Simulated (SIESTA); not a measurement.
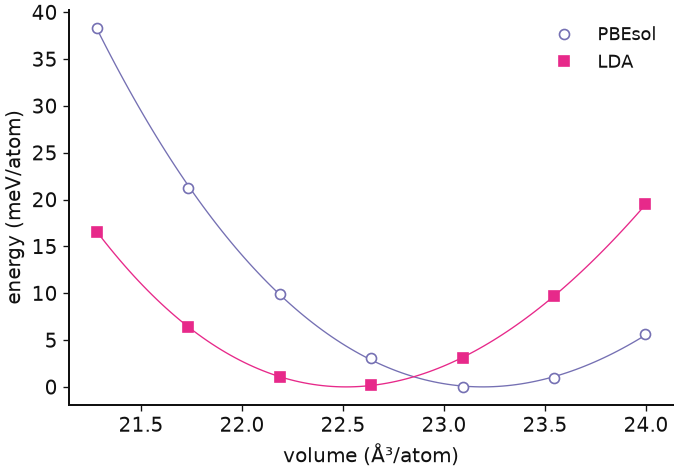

The picture above shows the energy against volume, with one curve for each functional, for Ge (space group Fd-3m).

Calculation (SIESTA 5.4.2): DFT in numerical atomic orbitals with pseudopotentials, no spin polarisation; energies at scaled volumes of the given cell, shape and fractions fixed, counted from the fit's minimum, third-order Birch-Murnaghan fit. All runs: no spin polarisation.

k mesh 8×8×8; occupations Fermi–Dirac; smearing width 0.05 eV; potentials PseudoDojo 0.4 standard, converted to PSML, two zetas on semicore shells.

Order the curves by fitted equilibrium volume, smallest first.

Answer. LDA 22.515, PBEsol 23.192 Å³/atom.

Order the curves by fitted bulk modulus, smallest first.

Answer. PBEsol 67.2, LDA 71.3 GPa.

Caveats: mulliken charges mean little with such far-reaching orbitals.

Timing: 16 timed runs behind this (inputs of 2 atoms) took 47 s to 7.4 min of wall time each (median 63 s), on one thread of Arm Neoverse V1 or Intel Xeon 6975P-C (Granite Rapids). The hosts were shared, so the times are rough.
